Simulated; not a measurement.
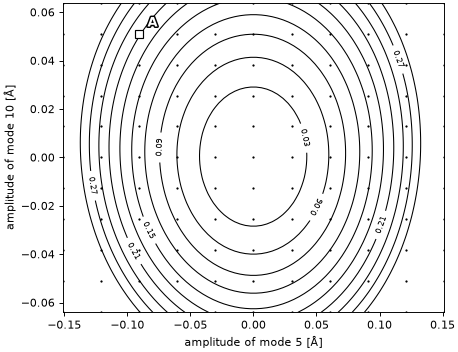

Al2O3 (R-3c, No. 167; 10 atoms in the cell). The energy is mapped over two normal modes frozen in (zone-centre modes of the 10-atom cell of this scan). The first coordinate is: amplitude of mode 5 (373 cm⁻¹), largest displacement; the second: amplitude of mode 10 (419 cm⁻¹), largest displacement. Nothing is relaxed (the cell and all other modes fixed). Grid: 11 × 11 points. Points are written as (first, second). Energies: eV per cell, counted from the lowest grid point. Level of theory: DFT LDA, scalar-relativistic, plane waves, PAW. Settings: cutoff 520 eV, k-mesh 6×6×6, gaussian smearing 0.05 eV, no spin polarisation.

In the figure: contour lines labelled in eV (none above 0.3), dots at the grid points, the point A. Between grid points the surface is interpolated.

### Which way does the force act at A, and how strong is it?

A, at (−0.091 Å, 0.051 Å), is not a stationary point. The computed force is 2.7 eV for each Å towards larger values of the first coordinate and 3.3 eV for each Å towards smaller values of the second coordinate.

PAW datasets: the set soft_1.

Cost: the run behind this (10 atoms in its input) needed 14 min of wall time on 4 threads of Arm Neoverse V1. The command was `dft run input.yaml --threads 4 --pin off --max-ram 8192MiB --backend cpu --events-out ev --progress --plain --runs-dir out`. The host was shared with other jobs. The program was a development build.
